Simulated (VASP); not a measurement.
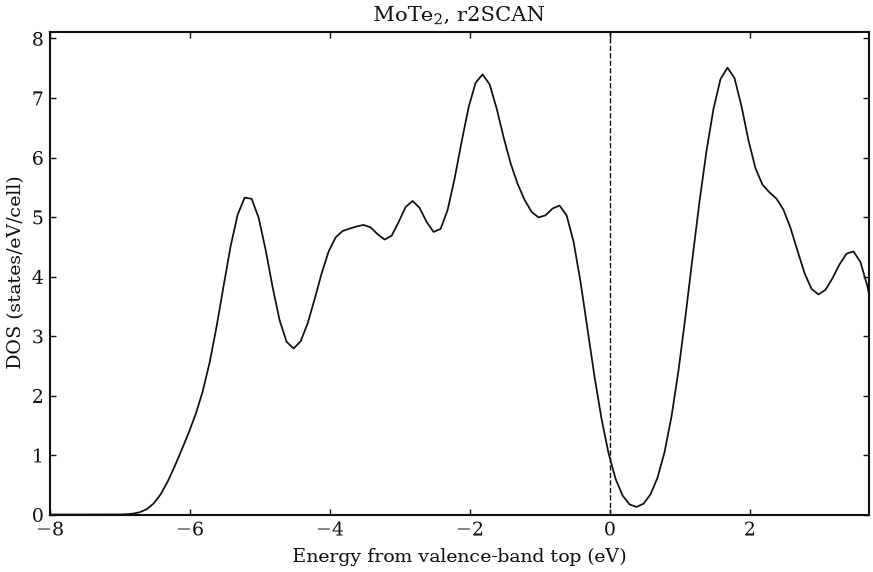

Density of states of MoTe$_{2}$, space group P6_3/mmc, 6 atoms in the cell (a = 3.496 Å, c = 13.695 Å (hexagonal axes)). Method: r2SCAN, VASP PAW PBE potentials, release 64 (Te, Mo_sv), no spin polarisation, no spin-orbit coupling, 9×9×2 k mesh, 520 eV cutoff, Gaussian smearing of 0.03 eV (VASP 6.6.1). Energies are counted from the top of the valence band. The DOS curve is built from the levels of the k mesh with Gaussians 0.55 eV wide, which also blur the band edges; ripples of that width can come from the mesh.

There is a gap; over the k points computed it is 0.70 eV (indirect; the smallest direct gap on the k mesh is 1.15 eV). Within the window shown, the tallest peak of the filled states lies 1.8 eV under the valence-band top, at about 7.4 states per eV and cell.

The PAW data sets were made with another functional. Spin-orbit coupling is left out, which matters for Te and Mo. LDA, GGA and most meta-GGA functionals understate gaps. The cell is at 3 GPa in this functional. The cell was derived from a database entry in an earlier step, so it needn't be the measured one.

Timing: the r2SCAN band structure behind this (6 atoms in its input) took 6.8 min of wall time on 4 MPI ranks of Intel Xeon 6975P-C (Granite Rapids). The command was `mpirun -np 4 vasp_std > vasp.out`. The host was shared, so the time is rough.
